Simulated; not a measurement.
Given this structure:

```cif
data_structure
_symmetry_space_group_name_H-M 'P 1'
_symmetry_Int_Tables_number 1
_cell_length_a 4.4112
_cell_length_b 4.4112
_cell_length_c 21.5844
_cell_angle_alpha 90.000
_cell_angle_beta 90.000
_cell_angle_gamma 120.000
_cell_volume 363.73
loop_
_atom_site_label
_atom_site_type_symbol
_atom_site_fract_x
_atom_site_fract_y
_atom_site_fract_z
_atom_site_occupancy
Sn1 Sn 0.33333 0.66667 0.17298 1
Te1 Te 0.66667 0.33333 0.08543 1
Pb1 Pb 0.66667 0.33333 0.32863 1
Se1 Se 0.00000 0.00000 0.24630 1
Sn2 Sn 0.00000 0.00000 0.50631 1
Te2 Te 0.33333 0.66667 0.41876 1
Pb2 Pb 0.33333 0.66667 0.66197 1
Se2 Se 0.66667 0.33333 0.57963 1
Sn3 Sn 0.66667 0.33333 0.83964 1
Te3 Te 0.00000 0.00000 0.75209 1
Pb3 Pb 0.00000 0.00000 0.99530 1
Se3 Se 0.33333 0.66667 0.91296 1
```

**Before looking at a picture, describe the arrangement of atoms.**

The solid is SnTePbSe. Space group: R3m (No. 160). Lattice: rhombohedral (trigonal R). There are 12 atoms in the cell: 3 Sn, 3 Te, 3 Pb, 3 Se. The coordination shell of Sn holds three Te and three Se in an octahedral arrangement (3.17 Å to Te, 3.00 Å to Se). Each Te atom is coordinated by three Sn and three Pb in an octahedral arrangement (3.17 Å to Sn, 3.20 Å to Pb). Pb is linked to three Se and three Te in an octahedral arrangement (3.11 Å to Se, 3.20 Å to Te). Se sits among three Sn and three Pb in an octahedral arrangement (3.00 Å to Sn, 3.11 Å to Pb). The bonds build a three-dimensional framework.

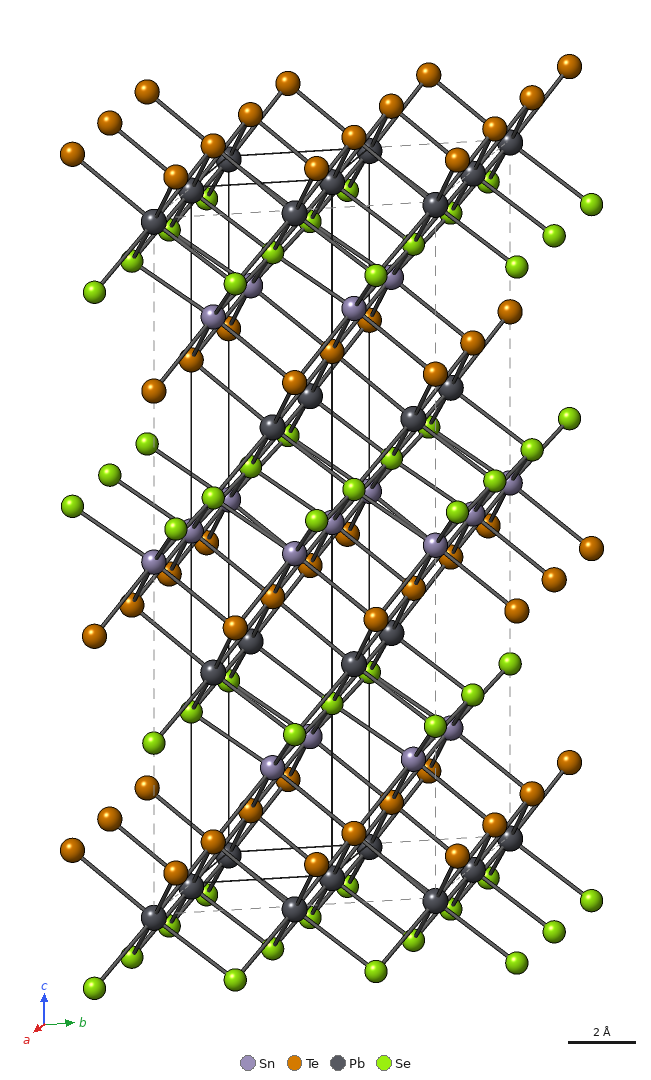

The figure gives a ball-and-stick picture of the atoms, viewed slightly off an axis. A 2×2×1 array of cells is drawn; the conventional unit cell has the solid edges. Some neighbours outside the box are added. Colours: tin purple, tellurium orange, lead dark grey, selenium green.

The structure comes from a structure listed in the Materials Project. Earlier steps of the study, as a rule a relaxation of our own, may have changed the cell and positions, so they can lie some per cent off the listed ones. A calculation with the program used it as input.

Time and hardware: the PBE single point behind this (4 atoms in its input) took 9.4 s of wall time on 4 threads of Arm Neoverse V2, with a peak memory of 0.57 GiB. Command: `dft run input.yaml --threads 4 --pin off --max-ram 4608MiB --backend cpu --events-out ev --progress --plain --runs-dir out`. The host was shared, and the program was a development build.
